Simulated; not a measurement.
System: H.

The calculation's input:

```
crystal:
  lattice:
    - [-3.38306894, 3.38306894, -4.11694798]
    - [-3.38306894, -3.38306894, 4.11694798]
    - [3.38306894, 3.38306894, 4.11694798]
  atoms:
    - { symbol: H, position: [0.4993416452, 0.0443055088, 0.4955876927] }
    - { symbol: H, position: [0.5557574301, 0.4122481243, 0.5216504016] }
    - { symbol: H, position: [0.1133520724, 0.9594223774, 0.5414296604] }
    - { symbol: H, position: [0.9566016157, 0.4930915466, 0.4805815047] }
    - { symbol: H, position: [0.5629902865, 0.0354680661, 0.0314721032] }
    - { symbol: H, position: [0.3866458793, 0.4332332058, 0.873889958] }
    - { symbol: H, position: [0.9474916299, 0.9888460979, 0.8632047934] }
    - { symbol: H, position: [0.9421616676, 0.5166054244, 0.9244536391] }
    - { symbol: H, position: [0.3843494723, 0.4336520601, 0.9904573854] }
    - { symbol: H, position: [0.4153412523, 0.9782630988, 0.9762899816] }
    - { symbol: H, position: [0.0550686127, 0.6249765049, 0.0531908161] }
    - { symbol: H, position: [0.9662452448, 0.0332789658, 0.9889618182] }
    - { symbol: H, position: [0.5440824788, 0.4700181896, 0.629111686] }
    - { symbol: H, position: [0.6311716082, 0.0473899811, 0.5399261227] }
    - { symbol: H, position: [0.0639022713, 0.5884827383, 0.6155787071] }
    - { symbol: H, position: [0.9754968329, 0.94071811, 0.4742137297] }
basis:
  ecutwfc: 420
kpoints:
  mp_grid: { grid: [6, 6, 6] }
hamiltonian:
  xc: pbe
scf:
  occupations: { method: fermi_dirac, width: 0.02 }
output:
  forces: true
  stress: true
  eigenvalues: true
  populations: true
  write_density: true
  write_potential: true
  elf: true
  volumetric_format: npy
```

Run with:

```sh
dft run input.yaml --threads 4 --pin off --max-ram 5120MiB --backend cpu --events-out ev --progress --plain --runs-dir out
```

Below, planes, directions and counts refer to the conventional cell (a = 6.31 Å, b = 6.31 Å, c = 6.31 Å, α = 98.58°, β = 115.18°, γ = 115.18°).

Space group P1; a cell that goes back to a database of computed crystals (as listed there, or changed since), not necessarily the ambient phase; not relaxed (largest force 1.1 eV/Å).

Method: DFT PBE, scalar-relativistic, plane waves, PAW.

Q: What can the converged valence pseudo-density and electron localisation function tell about the bonding?

A: H–H (0.75 Å): the density is about 1.8 e/Å³ at the midpoint; the ELF peaks at about 1 between the atoms.
H–H (0.75 Å): ρ is about 1.8 e/Å³ halfway; the ELF peaks at about 1 between the atoms.

Q: Metal or insulator at this level of theory?

A: It is gapped, with a Kohn–Sham gap of 8.6 eV on the k-point mesh (the band edges may lie off the mesh, which would make the gap smaller).

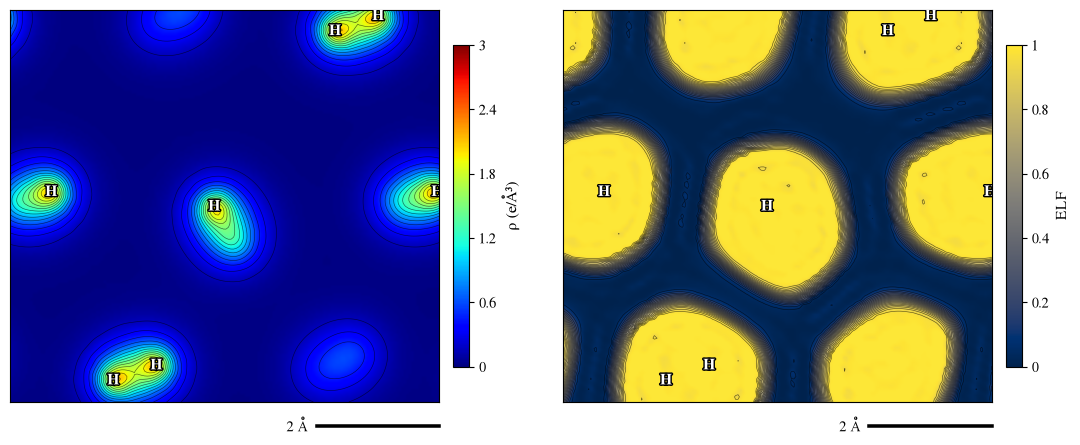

Computed valence pseudo-density and electron localisation function on the (010) plane of the conventional cell, in this order. Atoms just off the plane (H, 0.3 Å away) can leave unmarked features too.

The density is the valence pseudo-density of a PAW calculation; it isn't the true density close to the nuclei.

Cost: the PBE single point behind this (16 atoms in its input) needed 4.9 s of wall time on 4 threads (processor not recorded). The program was a development build.
